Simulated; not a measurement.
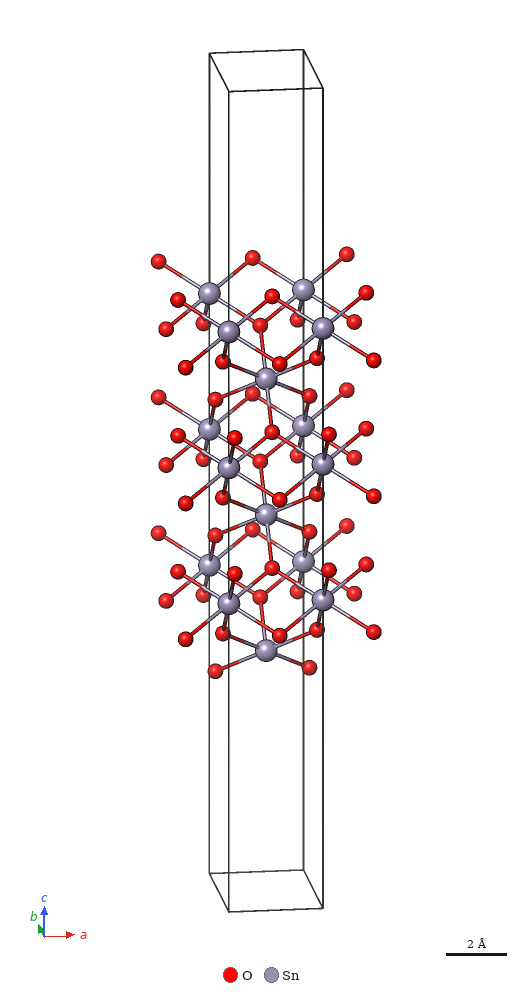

Ball-and-stick drawing of the structure, looking from the side at a slight tilt. Lines trace the edges of the simulation cell. Some neighbours outside the box are added.

SnO$_{2}$, a = 3.20 Å, b = 4.76 Å, c = 28.75 Å, α = 90.00°, β = 90.00°, γ = 90.00°.

Results below were computed with DFT r2SCAN, scalar-relativistic, plane waves, PAW; the settings were a cutoff energy of 500 eV, k-points on an 8×6×1 grid, Gaussian smearing of 0.05 eV, no spin polarisation.

Predict the gap.

A semiconductor at this level, with a gap of 1.78 eV on the k-mesh (the true edges may lie between mesh points, so the gap can be somewhat smaller).

The cell started as a structure based on an entry of the Materials Project, from which, or from its relaxed cell, a slab was cut. Earlier steps of the study, as a rule a relaxation of our own, may have changed the cell and positions, so they can lie some per cent off the listed ones. The program was used for an electronic-structure calculation on it.

At this level of theory the run's own cell isn't at rest (forces up to 2.6 eV/Å), so its distances can differ from those at equilibrium, the more so the softer the solid.

Cost: the r2SCAN single point behind this (18 atoms in its input) took 3.3 min on 2 threads of Intel Xeon at 2.5 GHz (Skylake/Cascade Lake), with a peak memory of 1.9 GiB. Launch command: `dft run input.yaml --threads 2 --pin off --max-ram 5120MiB --backend cpu --events-out ev --progress --plain --runs-dir out`. The host was shared with other jobs. The program was a development build.
